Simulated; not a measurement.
System: TiPd, space group Pm-3m (No. 221).

Starting cell:
```cif
data_structure
_symmetry_space_group_name_H-M 'P 1'
_symmetry_Int_Tables_number 1
_cell_length_a 3.1800
_cell_length_b 3.1800
_cell_length_c 3.1800
_cell_angle_alpha 90.000
_cell_angle_beta 90.000
_cell_angle_gamma 90.000
_cell_volume 32.16
loop_
_atom_site_label
_atom_site_type_symbol
_atom_site_fract_x
_atom_site_fract_y
_atom_site_fract_z
_atom_site_occupancy
Ti1 Ti 0.50000 0.50000 0.50000 1
Pd1 Pd 0.00000 0.00000 0.00000 1
```

Method: volume and cell lengths of one structure relaxed by several density functionals; plane waves with PAW datasets, Γ-centred k mesh. All runs: no spin polarisation.

occupations Gaussian; smearing width 0.1 eV.

The space group named is that of the starting cell.

Predict the volume by functional. The cases: PBEsol; PBE; PBE+D3(BJ).

PBE+D3(BJ) gives 15.337 Å³/atom, PBEsol 15.361 Å³/atom and PBE 16.015 Å³/atom.

```tsv
functional	volume (Å³/atom)
PBEsol	15.361
PBE	16.015
PBE+D3(BJ)	15.337
```

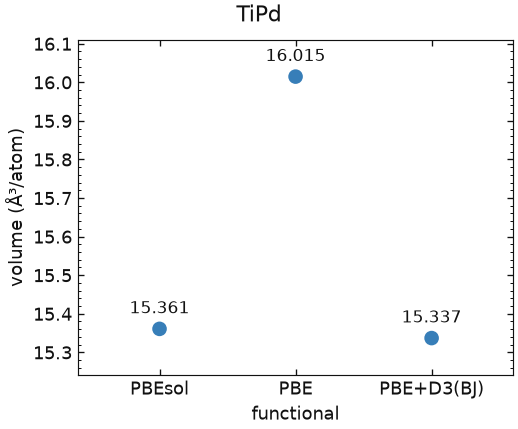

Cost: 3 of the runs behind this (inputs of 2 atoms) took 14 to 18 s of wall time each, on one thread of Arm Neoverse V1 or Intel Xeon Platinum 8488C (Sapphire Rapids). The hosts were shared, and the program was a development build.
